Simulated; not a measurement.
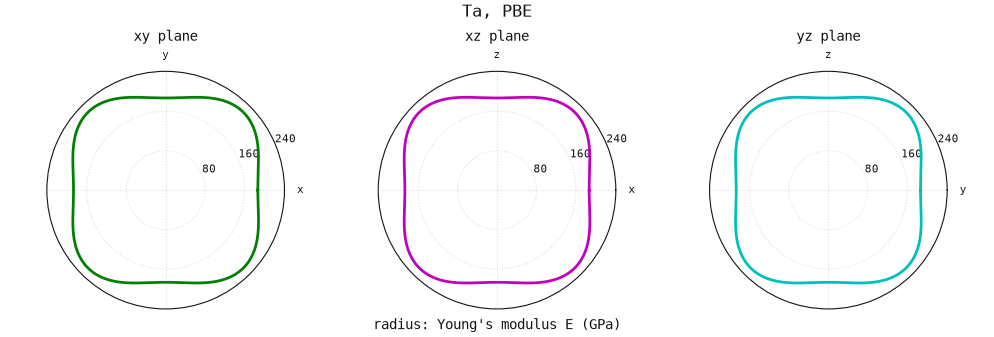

The figure shows the Young's modulus as a function of direction in the xy, xz and yz planes for Ta, space group Im-3m (No. 229).

Starting cell:
```xyz
1
Lattice="-1.6173 1.6173 1.6173 1.6173 -1.6173 1.6173 1.6173 1.6173 -1.6173" Properties=species:S:1:pos:R:3 pbc="T T T"
Ta    0.0000    0.0000    0.0000
```

Calculation: elastic stress-strain coefficients at zero temperature from small strains of the given cell, Voigt order xx yy zz yz xz xy, Cartesian axes of the cell vectors; plane waves with PAW datasets, Γ-centred k mesh. Level: PBE, no spin polarisation.

- wave cutoff: 420 eV
- k mesh: 20×20×20
- occupations: Fermi–Dirac
- smearing width: 0.15 eV
- ions: relaxed
- strain amplitude: 0.005

This calculation gives: bulk modulus 258.6 GPa, shear modulus 79.6 GPa, least Young's modulus over all directions 186.9 GPa and largest 238.6 GPa.

Now the cell is expanded by 4.7 % in volume, to 17.72 Å³/atom. Predict the effect.

The bulk modulus falls from 258.6 to 219.6 GPa (−15 %), the shear modulus falls from 79.6 to 70.2 GPa (−12 %), the least Young's modulus over all directions falls from 186.9 to 161.7 GPa (−13 %) and the largest falls from 238.6 to 211.9 GPa (−11 %). The shift of the bulk modulus amounts to a pressure derivative K′ = −d ln K/d ln V of 3.55.

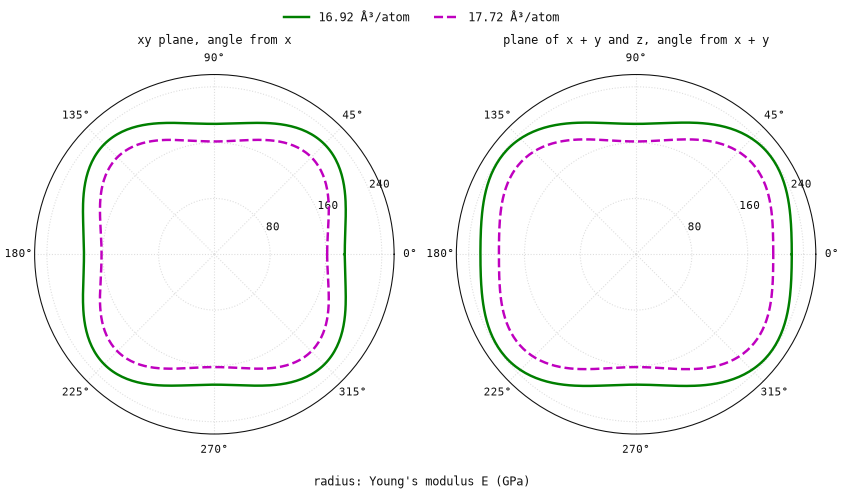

The two results together.

For both, limits of the calculation: metal sensitive to the k mesh.

Run times: of two timed runs behind this (PBE elastic-constant), the shorter took 53 s of wall time and the longer 57 s, on one thread of AMD EPYC 7R43 (Zen 3). Launch command: `dft run input.yaml --threads 1 --pin off --max-ram 3072MiB --backend cpu --events-out ev --progress --plain --runs-dir out`. The hosts were shared, so the times are rough. The program was a development build.
